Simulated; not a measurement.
Single-point calculation of Ir (part 1 of 2)

The run: single-point calculation of Ir (slab, 12 atoms in the cell). Method and program: DFT PBE, scalar-relativistic, plane waves, PAW, no spin polarisation.

The structure derives from an entry of the Crystallography Open Database. It belongs to a series of runs on one base structure; here: the slab at its places in the relaxed adsorbed structure. Figures and captions count atoms from 1; the log counts them from 0 in places.

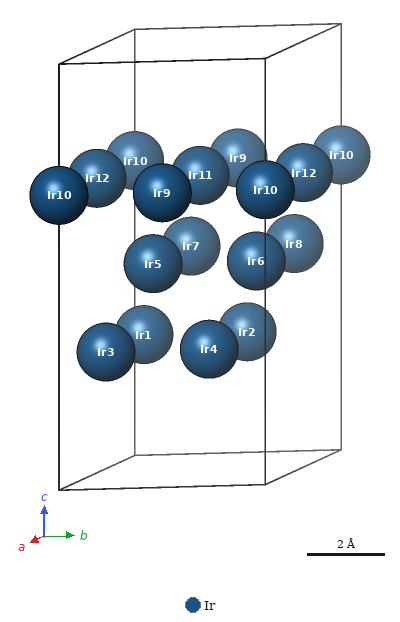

Figure 1. The input geometry (spheres-only view of the cell of the calculation, with the vacuum cut short, seen slightly off an axis; atoms are numbered from 1 in the order of the input). An atom can appear more than once, as a periodic image.

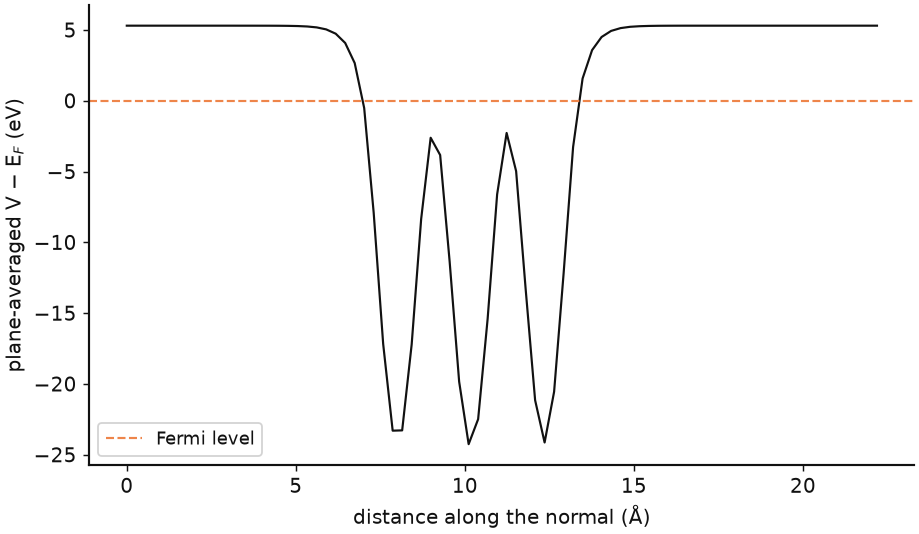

Figure 2. Plane average of the electrostatic potential energy of an electron across the cell, from the Fermi level. The vacuum level lies 5.30 eV above the Fermi level.

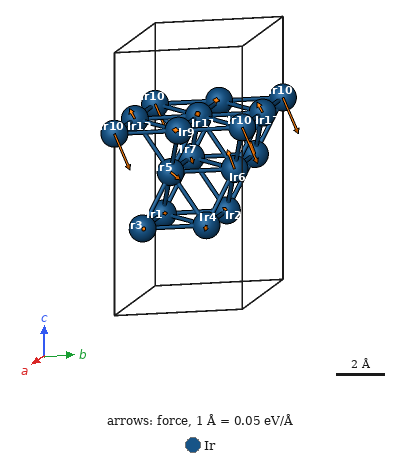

Figure 3. Forces on the atoms as orange arrows (ball-and-stick view of the cell of the calculation, with the vacuum cut short, seen slightly off an axis; atoms are numbered from 1 in the order of the input). The largest act on Ir10 (0.08 eV/Å); Ir6, Ir8 (0.05 eV/Å); Ir5, Ir12 (0.03 eV/Å). The geometry is not a stationary point of this energy.

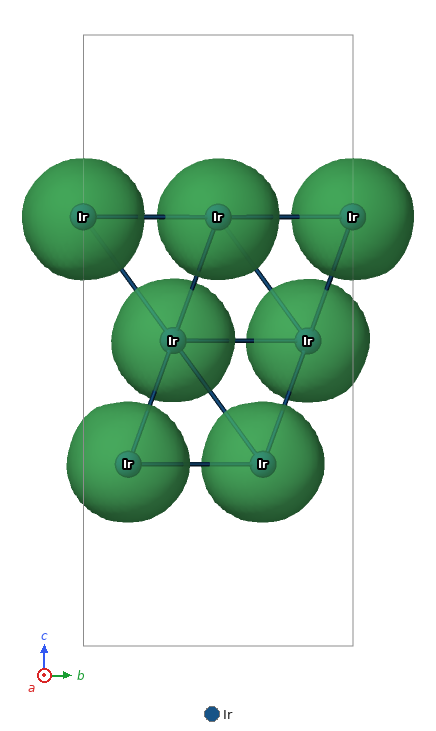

Figure 4. Isosurface of the valence pseudo-density at 0.6 e/Å³ (green), seen along the a axis. Sticks mark near contacts. At this value the density breaks into separate islands; it holds about 80 % of the electrons treated as valence (semicore included). It is pinched off along the Ir–Ir (2.68 Å) and Ir–Ir (2.73 Å) contacts. On the grid the lowest density along these lines, outside the cores, is 0.48 e/Å³ (Ir–Ir, 2.68 Å) and 0.43 e/Å³ (Ir–Ir, 2.73 Å). The fields are those of the smooth PAW valence density.

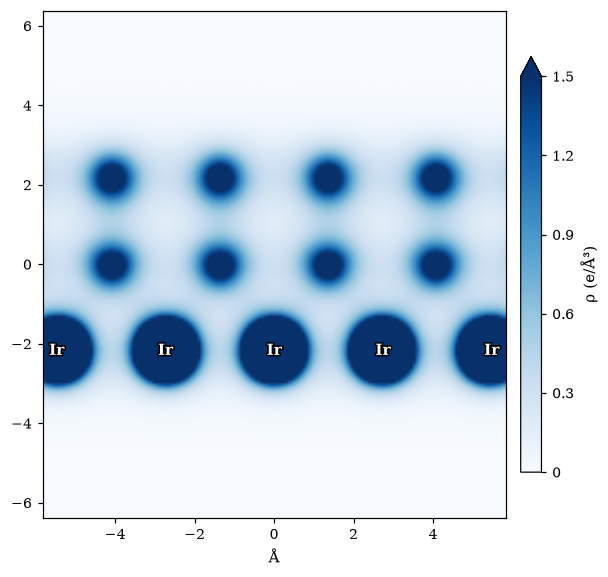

Figure 5. Valence pseudo-density on the (010) plane of the calculation cell, a cut from vacuum to vacuum. Ir–Ir (2.74 Å): ρ at the midpoint is about 0.43 e/Å³. The density dies away to nearly zero in the vacuum.

The input and output of the run follow.

Input
```yaml
crystal:
  lattice:
    - [5.4739356049, 0.0, 0.0]
    - [-2.7369678025, 4.7405672926, 0.0]
    - [0.0, 0.0, 22.4694497056]
  atoms:
    - { symbol: Ir, position: [0.3333333333, 0.1666666667, 0.356038982] }
    - { symbol: Ir, position: [0.3333333333, 0.6666666667, 0.356038982] }
    - { symbol: Ir, position: [0.8333333333, 0.1666666667, 0.356038982] }
    - { symbol: Ir, position: [0.8333333333, 0.6666666667, 0.356038982] }
    - { symbol: Ir, position: [0.666597162, 0.3331812457, 0.4528597459] }
    - { symbol: Ir, position: [0.6668679225, 0.8335638368, 0.4526602675] }
    - { symbol: Ir, position: [0.1666796366, 0.3333493588, 0.4529550739] }
    - { symbol: Ir, position: [0.1667182154, 0.8335636803, 0.4526608265] }
    - { symbol: Ir, position: [8.021e-06, 0.5003636153, 0.5495524995] }
    - { symbol: Ir, position: [-0.0003413896, -0.0007260839, 0.5498336458] }
    - { symbol: Ir, position: [0.5003922084, 0.5003659077, 0.5495491088] }
    - { symbol: Ir, position: [0.5001777957, 0.0003316472, 0.5494525824] }
basis:
  ecutwfc: 420
kpoints:
  mp_grid: { grid: [4, 4, 1] }
hamiltonian:
  xc: pbe
scf:
  occupations: { method: gaussian, width: 0.1 }
output:
  forces: true
  eigenvalues: true
  write_density: true
  volumetric_format: npy
efield:
  axis: 3
  dipole_correction: true
  ramp_width: 0.04
```

Command:
```bash
dft run input.yaml --threads 4 --pin off --max-ram 10240MiB --backend cpu --events-out ev --progress --plain --runs-dir out
```

Log
```
Warning: at least one further symmetry operation maps every atom of the structure, as the run holds it, onto an atom to within 2.61e-5 (fractional), and is not used: no operation is sought that the atoms, as the run holds them, miss by more than 2.00e-5, twice crystal.symmetry.tolerance (1.0e-5). The run uses 1 unitary operations. The run imposes no operation that its atoms and lattice do not hold. Figures that only the operations left out would make equal are not made equal, and some can differ by far more than the structure misses those operations by: interpolated phonon frequencies and what the tetrahedron methods give by atom among them (crystal.symmetry.tolerance lists what is known). If the more symmetric structure is meant (of a frozen-density pass: in the run whose state it reads), write the positions to more decimals or symmetrise them. If the atoms are displaced on purpose, the operation is rightly left out
Engine: dft, x86_64-unknown-linux-gnu
Pseudopotentials: kind: paw
Pseudopotential: Ir, paw, valence charge 17, recommended cutoff 420 eV (normal), Ir.paw
Functional definition: PBE
  parameter kappa = 0.804
  parameter beta = 0.06672455060314922
  exchange = pbe_x(kappa = kappa, mu = beta*pi^2/3)
  correlation = pbe_c(beta = beta)
Crystal: 12 atoms, lattice volume = 583.072 Å³
Basis set: ecut = 420 eV, 11361 PW (Γ), exchange–correlation on 80×80×320 points (8 copies of the dense FFT grid, shifted against one another)
Bands: 123, of which v1, the nominal top of the filled ones, is band 102 counted from 1 (101 counted from 0)
Symmetry: 1 space group operations
Space group: P1 (ITA 1), of the structure as read, at distance tolerance 8.4e-5 Å
k-points: 10 of 16 (time reversal used)
Non-local potential: Ir, projectors of the file, l = 0: 3, l = 1: 2, l = 2: 2, l = 3: 1
PAW form: soft (Blöchl's): semilocal exchange-correlation on the pseudo side does not see the compensation charge
PAW one-centre angular grid: Ir, 590 points (default); XC on 64 Gauss nodes
Initial density: superposition of atomic densities (neutral atoms: chi_scale 0, normalization atom), corrected by the library's trained network
Initial wavefunctions: pseudopotential atomic-orbital guess
Functional: x = pbe(κ = 0.804, μ = 0.2195149727645171), c = pbe(β = 0.06672455060314922)
SCF iter   1: F=—  HF=-143216.228443 eV  |F-HF|=—  |Δ(HF+E_count)|=         —  Δρ=4.31e-3  dr2=5.65e-2  ethr=1.77e-3  p=-0.000 e·Å  D=-3.94e-5 V/Å  ΔV_dip=0.00 eV  dr2_dipole=1.34e-4  V_vac-E_F(+/−)=5.06/5.06 eV  ⟨swp⟩=8.1  Hψ=5363  notcnv=0  defer=18
efield: sawtooth ramp at fractional position 0.9329 (placed from the atoms, in the widest stretch of the axis that holds none; the zero of the levels goes with the place), width 0.0400; the density the first Hamiltonian is built on has a dipole p = -0.000 e·Å; the dipole correction subtracts the counter field D = -3.94e-5 V/Å, which shifts the + side's vacuum level by +0.00 eV against the − side's; the planar-averaged density in the ramp window peaks in size at 1.0e-5 e/Å³
preconditioner: auto → LDOS  [metal: Δε(μ)=0.036 eV  Ē_g=5.902 eV  σ=0.100 eV  W_gap=0.20  n_scr=94 (ndim 8)  ℏωp=16.0 eV  f_vac=0.634  D(μ)=21.76/eV (n_scr^D=162)  β→1.0]
SCF iter   2: F=—  HF=-143216.247419 eV  |F-HF|=—  |Δ(HF+E_count)|=   1.90e-2  Δρ=1.50e-3  dr2=7.03e-3  ethr=2.77e-5  p=0.000 e·Å  D=5.55e-5 V/Å  ΔV_dip=-0.00 eV  dr2_dipole=2.61e-5  V_vac-E_F(+/−)=5.27/5.28 eV  ⟨swp⟩=3.3  Hψ=2716  notcnv=0  defer=46
SCF iter   3: F=—  HF=-143216.245812 eV  |F-HF|=—  |Δ(HF+E_count)|=   1.61e-3  Δρ=5.42e-4  dr2=2.79e-3  ethr=3.45e-6  p=-0.000 e·Å  D=-8.18e-6 V/Å  ΔV_dip=0.00 eV  dr2_dipole=4.82e-6  V_vac-E_F(+/−)=5.29/5.29 eV  ⟨swp⟩=2.4  Hψ=2233  notcnv=0  defer=46
SCF iter   4: F=—  HF=-143216.245507 eV  |F-HF|=—  |Δ(HF+E_count)|=   3.06e-4  Δρ=2.97e-4  dr2=7.05e-4  ethr=1.37e-6  p=0.000 e·Å  D=7.60e-6 V/Å  ΔV_dip=-0.00 eV  dr2_dipole=5.30e-7  V_vac-E_F(+/−)=5.29/5.29 eV  ⟨swp⟩=2.0  Hψ=1697  notcnv=0  defer=46
SCF iter   5: F=—  HF=-143216.245452 eV  |F-HF|=—  |Δ(HF+E_count)|=   5.43e-5  Δρ=9.39e-5  dr2=2.28e-4  ethr=3.46e-7  p=-0.000 e·Å  D=-1.83e-5 V/Å  ΔV_dip=0.00 eV  dr2_dipole=4.44e-9  V_vac-E_F(+/−)=5.30/5.30 eV  ⟨swp⟩=2.2  Hψ=1722  notcnv=0  defer=46
SCF iter   6: F=—  HF=-143216.245449 eV  |F-HF|=—  |Δ(HF+E_count)|=   2.99e-6  Δρ=3.74e-5  dr2=3.58e-5  ethr=1.12e-7  p=-0.000 e·Å  D=-1.53e-6 V/Å  ΔV_dip=0.00 eV  dr2_dipole=6.38e-8  V_vac-E_F(+/−)=5.31/5.31 eV  ⟨swp⟩=2.5  Hψ=1824  notcnv=0  defer=46
SCF iter   7: F=—  HF=-143216.246014 eV  |F-HF|=—  |Δ(HF+E_count)|=   5.65e-4  Δρ=1.86e-5  dr2=8.17e-6  ethr=1.75e-8  p=-0.000 e·Å  D=-1.51e-5 V/Å  ΔV_dip=0.00 eV  dr2_dipole=2.89e-8  V_vac-E_F(+/−)=5.30/5.30 eV  ⟨swp⟩=2.0  Hψ=1679  notcnv=0  defer=46
SCF iter   8: F=—  HF=-143216.246014 eV  |F-HF|=—  |Δ(HF+E_count)|=   8.39e-7  Δρ=6.58e-6  dr2=9.78e-7  ethr=4.01e-9  p=-0.000 e·Å  D=-3.09e-6 V/Å  ΔV_dip=0.00 eV  dr2_dipole=2.99e-9  V_vac-E_F(+/−)=5.30/5.30 eV  ⟨swp⟩=2.4  Hψ=1727  notcnv=0  defer=46
SCF iter   9: F=-143216.246014 eV  HF=-143216.246014 eV  |F-HF|=1.10e-7  |Δ(HF+E_count)|=   4.82e-7  Δρ=3.16e-6  dr2=5.86e-8  ethr=4.90e-11  p=-0.000 e·Å  D=-4.00e-6 V/Å  ΔV_dip=0.00 eV  dr2_dipole=2.43e-10  V_vac-E_F(+/−)=5.30/5.30 eV  ⟨swp⟩=12.9  Hψ=6828  notcnv=0
SCF 1 converged in 9 iterations: F = -143216.246014 eV  dr2 = 5.86e-8
  greatest PAW one-centre occupation: 1.000 electrons in one spin orbital (limit 2), on the Ir atom at site 4 (counted from 0), in its partial waves of l = 0
SCF converged after 9 iterations
Free energy (F): -143216.246014 eV
Harris-Foulkes:  -143216.246014 eV  (|F-HF|=1.10e-7)
Internal energy: -143216.133085 eV  (E = F + TS)
E sigma→0 (E₀):  -143216.189550 eV
Entropy (-TS):   -0.112929 eV (-9.411 meV/atom)
Fermi energy:    3.758469 eV
Dipole field:    D = 0.000008 V/Å  (p = 0.000027 e·Å, saw-weighted, corrected)
Work function:   Φ+ = 5.3040 eV   Φ− = 5.3042 eV
Levels:          The Fermi level and band energies are counted from a zero that moves with the ramp; work functions are not
```

The PBE single point behind this (12 atoms in its input) took 6.5 s on 4 threads of AMD EPYC 9R45 (Zen 5), with a peak memory of 1.7 GiB. The host was shared, and the program was a development build.
